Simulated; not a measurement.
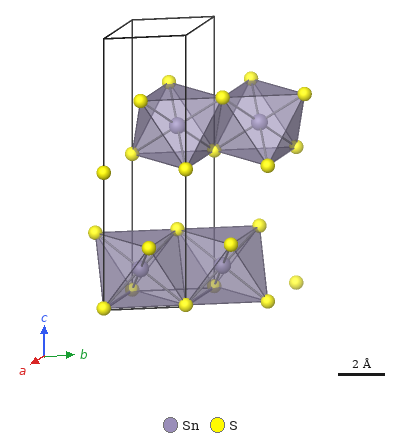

**Figure 1.** The input geometry (polyhedral view of the cell of the calculation, repeated 1 × 2 × 1, seen slightly off an axis; polyhedra are completed across the faces of the cell).

# Geometry relaxation, with input and output: SnS2 (charge +6) (part 1 of 2)

System: SnS2 (P6₃mc, 6 atoms in the cell, total charge +6).
Method: DFT, PBEsol, plane waves, PAW, no spin polarisation.

The structure derives from a Materials Project entry. Some settings of this run were made unusual or wrong on purpose.

### Input file
```yaml
crystal:
  lattice:
    - [3.6758468805, 0.0, 0.0]
    - [-1.8379234402, 3.1833767789, 0.0]
    - [0.0, 0.0, 12.33894862]
  atoms:
    - { symbol: Sn, position: [0.33333333, 0.66666667, 0.62501007] }
    - { symbol: Sn, position: [0.66666667, 0.33333333, 0.12501007] }
    - { symbol: S, position: [0.66666667, 0.33333333, 0.74340412] }
    - { symbol: S, position: [0.33333333, 0.66666667, 0.24340412] }
    - { symbol: S, position: [0.0, 0.0, 0.00658781] }
    - { symbol: S, position: [0.0, 0.0, 0.50658781] }
basis:
  ecutwfc: 420
kpoints:
  mp_grid: { grid: [9, 9, 4] }
hamiltonian:
  xc: pbesol
scf:
  occupations: { method: gaussian, width: 0.02 }
  max_iter: 100
output:
  forces: true
  eigenvalues: true
  stress: true
relax:
  adjacent_minimum: "off"
  f_tol: 0.005
  max_steps: 80
  cell: { stress_tol: 0.05 }
total_charge: 6
```

Hardware: 4 threads of Intel Xeon (Granite Rapids), 64 GiB of memory available, shared host.

Launch command:
```bash
dft run input.yaml --threads 4 --pin off --max-ram 9216MiB --backend cpu --events-out ev --progress --plain --runs-dir out
```

### The program's output
```
The last accepted step is kept in [file] (removed where the run ends without a failure and the disk answers)
Engine: dft, x86_64-unknown-linux-gnu
Pseudopotentials: kind: paw
Pseudopotential: Sn, paw, valence charge 14, recommended cutoff 420 eV (normal), Sn.paw
Pseudopotential: S, paw, valence charge 6, recommended cutoff 420 eV (normal), S.paw
Functional definition: PBEsol
  exchange = pbesol_x
  correlation = pbesol_c
Crystal: 6 atoms, lattice volume = 144.386 Å³
Basis set: ecut = 420 eV, 2837 PW (Γ), exchange–correlation on 50×50×180 points (8 copies of the dense FFT grid, shifted against one another)
Bands: 29, of which v1, the nominal top of the filled ones, is band 23 counted from 1 (22 counted from 0)
Symmetry: 12 space group operations
Space group: P63mc (ITA 186), of the structure as read, at distance tolerance 5.2e-5 Å
k-points: 36 of 324 (time reversal used)
Non-local potential: Sn, projectors of the file, l = 0: 2, l = 1: 2, l = 2: 2, l = 3: 2
Non-local potential: S, projectors of the file, l = 0: 2, l = 1: 2, l = 2: 2
PAW form: soft (Blöchl's): semilocal exchange-correlation on the pseudo side does not see the compensation charge
PAW frozen core: Sn, regenerated for the run's functional, and the local potential with it (the file was generated under x = pbe(κ = 0.804, μ = 0.2195149727645171), c = pbe(β = 0.06672455060314922))
PAW frozen core: S, regenerated for the run's functional, and the local potential with it (the file was generated under x = pbe(κ = 0.804, μ = 0.2195149727645171), c = pbe(β = 0.06672455060314922))
PAW one-centre angular grid: Sn, 590 points (default); XC on 64 Gauss nodes
PAW one-centre angular grid: S, 110 points (default); XC on 64 Gauss nodes
Initial density: superposition of atomic densities (neutral atoms scaled as one to the charged cell's electrons: chi_scale 0, normalization atom), corrected by the library's trained network
Initial wavefunctions: pseudopotential atomic-orbital guess
Functional: x = pbesol(κ = 0.804, μ = 0.12345679012345678), c = pbesol(β = 0.046)
SCF iter   1: F=—  HF=-15522.428737 eV  |F-HF|=—  |Δ(HF+E_count)|=         —  Δρ=2.06e-1  dr2=1.60e2  ethr=1.77e-3  ⟨swp⟩=9.6  Hψ=6784  notcnv=0
preconditioner: auto → LDOS  [metal: Δε(μ)=0.003 eV  Ē_g=8.366 eV  σ=0.020 eV  W_gap=0.10  n_scr=38 (ndim 8)  ℏωp=15.8 eV  f_vac=0.051  D(μ)=16.69/eV (n_scr^D=238)  β→1.0]
SCF iter   2: F=—  HF=-15467.354649 eV  |F-HF|=—  |Δ(HF+E_count)|=    5.51e1  Δρ=1.56e-1  dr2=2.28e1  ethr=1.77e-3  ⟨swp⟩=5.1  Hψ=3743  notcnv=0  defer=42
SCF iter   3: F=—  HF=-15470.143947 eV  |F-HF|=—  |Δ(HF+E_count)|=    2.79e0  Δρ=4.26e-2  dr2=3.61e0  ethr=1.77e-3  ⟨swp⟩=4.4  Hψ=3360  notcnv=0  defer=41
SCF iter   4: F=—  HF=-15470.051045 eV  |F-HF|=—  |Δ(HF+E_count)|=   9.29e-2  Δρ=1.82e-2  dr2=6.87e-1  ethr=1.77e-3  ⟨swp⟩=3.1  Hψ=2030  notcnv=0  defer=43
SCF iter   5: F=—  HF=-15469.902561 eV  |F-HF|=—  |Δ(HF+E_count)|=   1.48e-1  Δρ=4.37e-3  dr2=7.45e-2  ethr=1.49e-3  ⟨swp⟩=3.3  Hψ=2308  notcnv=0  defer=43
SCF iter   6: F=—  HF=-15469.903071 eV  |F-HF|=—  |Δ(HF+E_count)|=   5.10e-4  Δρ=2.40e-3  dr2=2.95e-2  ethr=1.62e-4  ⟨swp⟩=2.2  Hψ=1310  notcnv=0  defer=40
SCF iter   7: F=—  HF=-15469.902449 eV  |F-HF|=—  |Δ(HF+E_count)|=   6.22e-4  Δρ=1.17e-3  dr2=3.97e-3  ethr=6.41e-5  ⟨swp⟩=1.9  Hψ=1162  notcnv=0  defer=40
SCF iter   8: F=—  HF=-15469.901706 eV  |F-HF|=—  |Δ(HF+E_count)|=   7.43e-4  Δρ=2.37e-4  dr2=2.03e-4  ethr=8.63e-6  ⟨swp⟩=2.8  Hψ=1847  notcnv=0  defer=41
SCF iter   9: F=—  HF=-15469.901726 eV  |F-HF|=—  |Δ(HF+E_count)|=   1.91e-5  Δρ=7.20e-5  dr2=6.91e-6  ethr=4.42e-7  ⟨swp⟩=1.4  Hψ=1092  notcnv=0  defer=41
SCF iter  10: F=—  HF=-15469.901711 eV  |F-HF|=—  |Δ(HF+E_count)|=   1.49e-5  Δρ=3.10e-5  dr2=2.24e-6  ethr=1.50e-8  ⟨swp⟩=2.0  Hψ=1349  notcnv=0  defer=41
SCF iter  11: F=—  HF=-15469.901711 eV  |F-HF|=—  |Δ(HF+E_count)|=   1.19e-7  Δρ=1.03e-5  dr2=3.12e-7  ethr=4.87e-9  ⟨swp⟩=1.3  Hψ=1123  notcnv=0  defer=41
SCF iter  12: F=-15469.901711 eV  HF=-15469.901711 eV  |F-HF|=3.60e-8  |Δ(HF+E_count)|=   8.19e-8  Δρ=4.00e-6  dr2=5.71e-8  ethr=2.17e-10  ⟨swp⟩=13.9  Hψ=5548  notcnv=0
SCF 1 converged in 12 iterations: F = -15469.901711 eV  dr2 = 5.71e-8
  greatest PAW one-centre occupation: 0.991 electrons in one spin orbital (limit 2), on the Sn atom at site 1 (counted from 0), in its partial waves of l = 2
relax step   1: F+E_penalty+E_count = -15469.90171084 eV  Δ(F+E_penalty+E_count) = +0.000e0 eV  max|allowed force component| = 1.189e0 eV/Å  Δτ_max = 0.0000 Å  P = +2.030 GPa  Ω = 144.386 Å³  (12 SCF iters, dr2 threshold 1.00e-7 eV, accepted)
Crystal: 6 atoms, lattice volume = 141.175 Å³
Basis set: ecut = 420 eV, 2799 PW (Γ), exchange–correlation on 50×50×180 points (8 copies of the dense FFT grid, shifted against one another)
Initial density: handed on by an earlier stage of this run
Initial wavefunctions: those handed on with the density
iter 1 solved again at ethr=9.68e-4 eV; its pass at ethr=3.10e-3 eV (dr2=4.46e-1 eV) is discarded
SCF iter   1: F=—  HF=-15472.609526 eV  |F-HF|=—  |Δ(HF+E_count)|=         —  Δρ=1.34e-2  dr2=4.60e-1  ethr=9.68e-4  ⟨swp⟩=1.0  Hψ=6453  notcnv=0
preconditioner: auto → LDOS  [metal: Δε(μ)=0.010 eV  Ē_g=13.188 eV  σ=0.020 eV  W_gap=0.27  n_scr=38 (ndim 8)  ℏωp=21.2 eV  f_vac=0.050  D(μ)=5.92/eV (n_scr^D=52)  β→1.0]
SCF iter   2: F=—  HF=-15472.536977 eV  |F-HF|=—  |Δ(HF+E_count)|=   7.25e-2  Δρ=9.89e-3  dr2=1.92e-1  ethr=9.68e-4  ⟨swp⟩=4.0  Hψ=2487  notcnv=0
SCF iter   3: F=—  HF=-15472.487965 eV  |F-HF|=—  |Δ(HF+E_count)|=   4.90e-2  Δρ=1.65e-3  dr2=5.68e-3  ethr=4.17e-4  ⟨swp⟩=2.8  Hψ=1733  notcnv=0  defer=8
SCF iter   4: F=—  HF=-15472.488038 eV  |F-HF|=—  |Δ(HF+E_count)|=   7.30e-5  Δρ=5.71e-4  dr2=9.71e-4  ethr=1.23e-5  ⟨swp⟩=2.2  Hψ=1682  notcnv=0  defer=12
SCF iter   5: F=—  HF=-15472.488012 eV  |F-HF|=—  |Δ(HF+E_count)|=   2.55e-5  Δρ=1.43e-4  dr2=3.11e-5  ethr=2.11e-6  ⟨swp⟩=1.2  Hψ=1139  notcnv=0  defer=12
SCF iter   6: F=—  HF=-15472.488008 eV  |F-HF|=—  |Δ(HF+E_count)|=   4.07e-6  Δρ=3.27e-5  dr2=1.45e-6  ethr=6.77e-8  ⟨swp⟩=2.7  Hψ=1803  notcnv=0  defer=12
SCF iter   7: F=-15472.488010 eV  HF=-15472.488009 eV  |F-HF|=8.69e-8  |Δ(HF+E_count)|=   1.04e-6  Δρ=9.22e-6  dr2=1.36e-7  ethr=1.30e-9  ⟨swp⟩=8.0  Hψ=4425  notcnv=0
SCF 2 converged in 7 iterations: F = -15472.488010 eV  dr2 = 1.36e-7
relax step   2: F+E_penalty+E_count = -15472.48800953 eV  Δ(F+E_penalty+E_count) = -2.586e0 eV  max|allowed force component| = 7.002e-1 eV/Å  Δτ_max = 0.1483 Å  P = -2.214 GPa  Ω = 141.175 Å³  energy of the carried Pulay correction = +6.180e-4 eV  (7 SCF iters, dr2 threshold 6.00e-7 eV, accepted)
[... from here on the SCF iterations and repeated set-up lines of each step are left out, up to the last step ...]
SCF 3 converged in 7 iterations: F = -15477.775073 eV  dr2 = 2.03e-7
relax step   3: F+E_penalty+E_count = -15477.77507314 eV  Δ(F+E_penalty+E_count) = -5.287e0 eV  max|allowed force component| = 9.484e-1 eV/Å  Δτ_max = 0.1164 Å  P = -2.196 GPa  Ω = 133.209 Å³  energy of the carried Pulay correction = +2.213e-3 eV  (7 SCF iters, dr2 threshold 6.00e-7 eV, accepted)
SCF 4 converged in 7 iterations: F = -15483.918418 eV  dr2 = 1.03e-7
relax step   4: F+E_penalty+E_count = -15483.91841817 eV  Δ(F+E_penalty+E_count) = -6.143e0 eV  max|allowed force component| = 1.505e0 eV/Å  Δτ_max = 0.1342 Å  P = -1.350 GPa  Ω = 125.147 Å³  energy of the carried Pulay correction = +3.924e-3 eV  (7 SCF iters, dr2 threshold 6.00e-7 eV, accepted)
SCF 5 converged in 7 iterations: F = -15490.754197 eV  dr2 = 8.52e-8
relax step   5: F+E_penalty+E_count = -15490.75419729 eV  Δ(F+E_penalty+E_count) = -6.836e0 eV  max|allowed force component| = 2.027e0 eV/Å  Δτ_max = 0.1600 Å  P = +1.547 GPa  Ω = 117.508 Å³  energy of the carried Pulay correction = +5.643e-3 eV  (7 SCF iters, dr2 threshold 6.00e-7 eV, accepted)
SCF 6 converged in 7 iterations: F = -15495.959524 eV  dr2 = 2.06e-7
relax step   6: F+E_penalty+E_count = -15495.95952398 eV  Δ(F+E_penalty+E_count) = -5.205e0 eV  max|allowed force component| = 1.517e0 eV/Å  Δτ_max = 0.1953 Å  P = +7.518 GPa  Ω = 112.277 Å³  energy of the carried Pulay correction = +6.879e-3 eV  (7 SCF iters, dr2 threshold 6.00e-7 eV, accepted)
SCF 7 converged in 6 iterations: F = -15495.702868 eV  dr2 = 3.27e-7
relax step   7: F+E_penalty+E_count = -15495.70286777 eV  Δ(F+E_penalty+E_count) = +2.567e-1 eV  max|allowed force component| = 1.190e0 eV/Å  Δτ_max = 0.1946 Å  P = +10.835 GPa  Ω = 113.587 Å³  energy of the carried Pulay correction = +6.565e-3 eV  (6 SCF iters, dr2 threshold 6.00e-7 eV, accepted)
SCF 8 converged in 6 iterations: F = -15490.225505 eV  dr2 = 5.86e-7
relax step   8: F+E_penalty+E_count = -15490.22550461 eV  Δ(F+E_penalty+E_count) = +5.477e0 eV  max|allowed force component| = 2.350e-1 eV/Å  Δτ_max = 0.1951 Å  P = +8.853 GPa  Ω = 122.119 Å³  energy of the carried Pulay correction = +4.594e-3 eV  (6 SCF iters, dr2 threshold 6.00e-7 eV, accepted)
SCF 9 converged in 8 iterations: F = -15482.491038 eV  dr2 = 1.65e-7
relax step   9: F+E_penalty+E_count = -15482.49103824 eV  Δ(F+E_penalty+E_count) = +7.734e0 eV  max|allowed force component| = 2.960e-1 eV/Å  Δτ_max = 0.0959 Å  P = +3.268 GPa  Ω = 134.731 Å³  energy of the carried Pulay correction = +1.901e-3 eV  (8 SCF iters, dr2 threshold 6.00e-7 eV, accepted)
SCF 10 converged in 7 iterations: F = -15479.582503 eV  dr2 = 8.22e-8
relax step  10: F+E_penalty+E_count = -15479.58250343 eV  Δ(F+E_penalty+E_count) = +2.909e0 eV  max|allowed force component| = 6.416e-1 eV/Å  Δτ_max = 0.0638 Å  P = +0.492 GPa  Ω = 140.115 Å³  energy of the carried Pulay correction = +8.251e-4 eV  (7 SCF iters, dr2 threshold 6.00e-7 eV, accepted)
SCF 11 converged in 9 iterations: F = -15477.135190 eV  dr2 = 1.65e-7
relax step  11: F+E_penalty+E_count = -15477.13519025 eV  Δ(F+E_penalty+E_count) = +2.447e0 eV  max|allowed force component| = 3.436e-1 eV/Å  Δτ_max = 0.0885 Å  P = +0.994 GPa  Ω = 144.989 Å³  energy of the carried Pulay correction = -1.147e-4 eV  (9 SCF iters, dr2 threshold 6.00e-7 eV, accepted)
SCF 12 converged in 6 iterations: F = -15475.905183 eV  dr2 = 2.90e-7
relax step  12: F+E_penalty+E_count = -15475.90518282 eV  Δ(F+E_penalty+E_count) = +1.230e0 eV  max|allowed force component| = 1.929e-2 eV/Å  Δτ_max = 0.0304 Å  P = -0.161 GPa  Ω = 147.486 Å³  energy of the carried Pulay correction = -5.840e-4 eV  (6 SCF iters, dr2 threshold 6.00e-7 eV, accepted)
SCF 13 converged in 7 iterations: F = -15475.770057 eV  dr2 = 7.91e-8
relax step  13: F+E_penalty+E_count = -15475.77005682 eV  Δ(F+E_penalty+E_count) = +1.351e-1 eV  max|allowed force component| = 9.392e-2 eV/Å  Δτ_max = 0.0050 Å  P = -0.015 GPa  Ω = 147.765 Å³  energy of the carried Pulay correction = -6.359e-4 eV  (7 SCF iters, dr2 threshold 3.07e-7 eV, accepted)
SCF 14 converged in 8 iterations: F = -15475.527588 eV  dr2 = 1.07e-7
relax step  14: F+E_penalty+E_count = -15475.52758840 eV  Δ(F+E_penalty+E_count) = +2.425e-1 eV  max|allowed force component| = 1.862e-1 eV/Å  Δτ_max = 0.0330 Å  P = -0.228 GPa  Ω = 148.247 Å³  energy of the carried Pulay correction = -7.254e-4 eV  (8 SCF iters, dr2 threshold 5.51e-7 eV, rejected (line search))
SCF 15 converged in 15 iterations: F = -15475.692978 eV  dr2 = 1.03e-12
relax step  15: F+E_penalty+E_count = -15475.69297845 eV  Δ(F+E_penalty+E_count) = +7.708e-2 eV  max|allowed force component| = 6.743e-2 eV/Å  Δτ_max = 0.0174 Å  P = +0.027 GPa  Ω = 147.934 Å³  energy of the carried Pulay correction = -6.674e-4 eV  (15 SCF iters, accepted)
SCF 16 converged in 10 iterations: F = -15475.988947 eV  dr2 = 5.39e-8
relax step  16: F+E_penalty+E_count = -15475.98894658 eV  Δ(F+E_penalty+E_count) = -2.960e-1 eV  max|allowed force component| = 1.155e-2 eV/Å  Δτ_max = 0.0156 Å  P = +0.074 GPa  Ω = 147.342 Å³  energy of the carried Pulay correction = -5.572e-4 eV  (10 SCF iters, dr2 threshold 2.84e-7 eV, accepted)
SCF 17 converged in 10 iterations: F = -15475.701730 eV  dr2 = 3.16e-9
relax step  17: F+E_penalty+E_count = -15475.70172971 eV  Δ(F+E_penalty+E_count) = +2.872e-1 eV  max|allowed force component| = 2.438e-2 eV/Å  Δτ_max = 0.0032 Å  P = -0.112 GPa  Ω = 147.920 Å³  energy of the carried Pulay correction = -6.646e-4 eV  (10 SCF iters, dr2 threshold 2.77e-8 eV, accepted)
SCF 18 converged in 7 iterations: F = -15475.833819 eV  dr2 = 5.43e-9
relax step  18: F+E_penalty+E_count = -15475.83381862 eV  Δ(F+E_penalty+E_count) = -1.321e-1 eV  max|allowed force component| = 2.213e-3 eV/Å  Δτ_max = 0.0005 Å  P = -0.003 GPa  Ω = 147.654 Å³  energy of the carried Pulay correction = -6.152e-4 eV  (7 SCF iters, dr2 threshold 3.85e-8 eV, accepted)
Initial wavefunctions: pseudopotential atomic-orbital guess (no wavefunctions were taken with the density)
iter 1 solved again at ethr=2.61e-7 eV; its pass at ethr=3.10e-3 eV (dr2=1.20e-4 eV) is discarded
SCF iter   1: F=—  HF=-15475.834023 eV  |F-HF|=—  |Δ(HF+E_count)|=         —  Δρ=1.98e-5  dr2=9.06e-8  ethr=2.61e-7  ⟨swp⟩=3.3  Hψ=7596  notcnv=0
eigensolver tolerance schedule: the retry pair's looser diagonalisation over-reported the residual by 1322.53 of it (diagonalisation noise at 0.13 of the residual, at the tolerance the schedule requests for it); recorded, not acted on — ethr = c·dr2/N_el stays at c = 1.0e-1
preconditioner: auto → LDOS  [metal: Δε(μ)=0.003 eV  Ē_g=14.171 eV  σ=0.020 eV  W_gap=0.08  n_scr=38 (ndim 8)  ℏωp=20.7 eV  f_vac=0.022  D(μ)=8.79/eV (n_scr^D=78)  β→1.0]
SCF iter   2: F=—  HF=-15475.834037 eV  |F-HF|=—  |Δ(HF+E_count)|=   1.37e-5  Δρ=6.81e-6  dr2=4.99e-8  ethr=1.97e-10  ⟨swp⟩=2.7  Hψ=2260  notcnv=0
SCF iter   3: F=—  HF=-15475.834037 eV  |F-HF|=—  |Δ(HF+E_count)|=   2.96e-8  Δρ=1.23e-6  dr2=1.25e-9  ethr=1.08e-10  ⟨swp⟩=2.0  Hψ=1878  notcnv=0
SCF iter   4: F=—  HF=-15475.834037 eV  |F-HF|=—  |Δ(HF+E_count)|=   1.40e-9  Δρ=3.96e-7  dr2=5.07e-10  ethr=2.72e-12  ⟨swp⟩=2.0  Hψ=1878  notcnv=0
SCF iter   5: F=—  HF=-15475.834037 eV  |F-HF|=—  |Δ(HF+E_count)|=  2.55e-11  Δρ=2.14e-7  dr2=1.37e-10  ethr=1.10e-12  ⟨swp⟩=2.3  Hψ=1254  notcnv=0
SCF iter   6: F=—  HF=-15475.834037 eV  |F-HF|=—  |Δ(HF+E_count)|=  1.46e-11  Δρ=1.39e-7  dr2=6.83e-11  ethr=1.00e-12  ⟨swp⟩=4.8  Hψ=3356  notcnv=0
SCF iter   7: F=-15475.834037 eV  HF=-15475.834037 eV  |F-HF|=3.64e-12  |Δ(HF+E_count)|=  9.09e-12  Δρ=6.13e-8  dr2=8.45e-12  ethr=1.00e-12  ⟨swp⟩=4.5  Hψ=3240  notcnv=0
SCF 19 converged in 7 iterations: F = -15475.834037 eV  dr2 = 8.45e-12
relax step  19: F+E_penalty+E_count = -15475.83403680 eV  Δ(F+E_penalty+E_count) = -2.182e-4 eV  max|allowed force component| = 2.196e-3 eV/Å  Δτ_max = 0.0000 Å  P = -0.022 GPa  Ω = 147.654 Å³  stress off target by 2.73e-2 GPa  SCF on the basis re-selected at this cell (its energy is not comparable with the rows above)  (7 SCF iters)
```

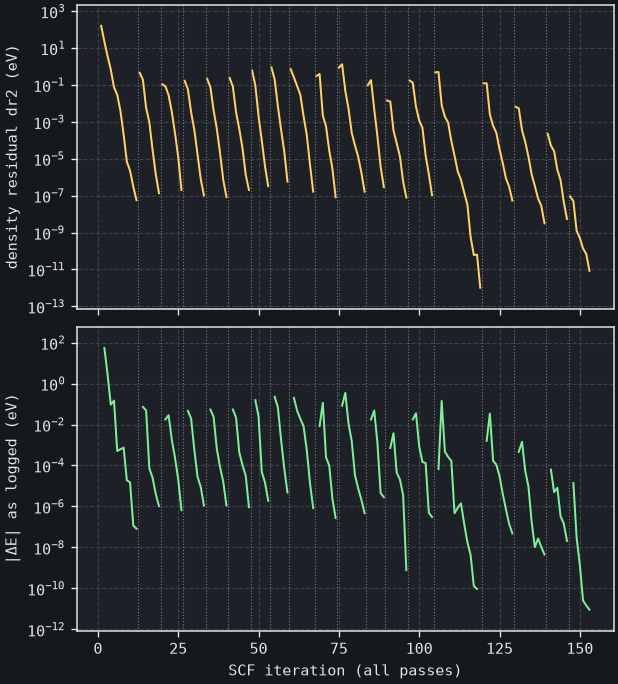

**Figure 2.** Convergence of the self-consistent field: density residual dr2 and size of the energy change against the SCF iteration. The dotted lines part the SCF passes of the relaxation: geometry steps, rejected trials and re-solves on a re-selected basis. The 19 passes take 6 to 15 iterations each, 153 in all.

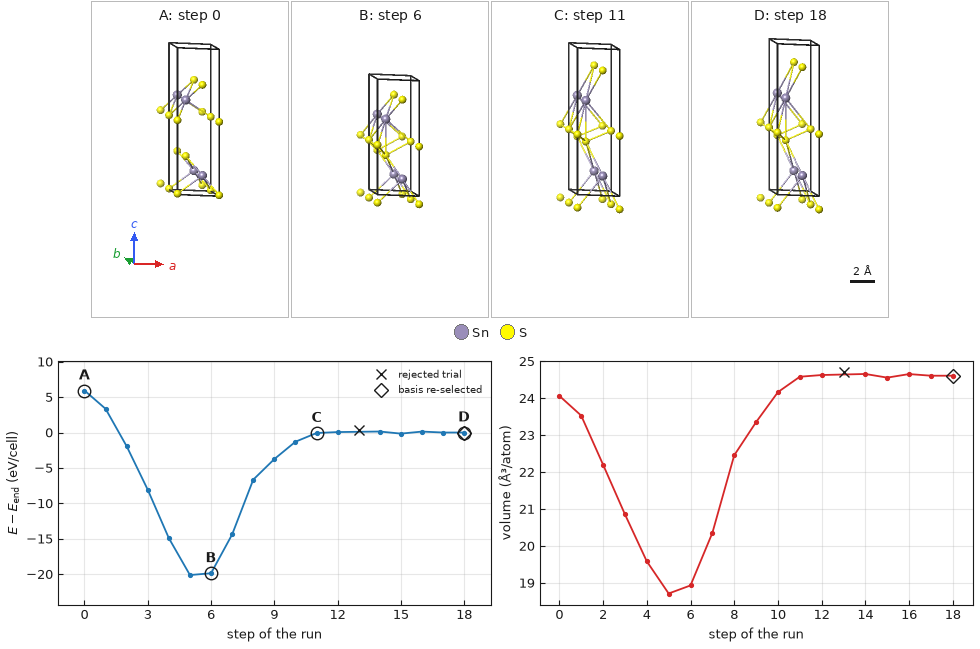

**Figure 3.** Frames of the relaxation (ball-and-stick view of the cell of the calculation, repeated 1 × 2 × 1, seen slightly off an axis) above the curves, on which the letters mark them (the first geometry is step 0 here and step 1 in the log).

Run time: the run behind this (6 atoms in its input) needed 44 s of wall time on 4 threads of Intel Xeon 6975P-C (Granite Rapids). The machine was shared, so the time is rough. The program was a development build.
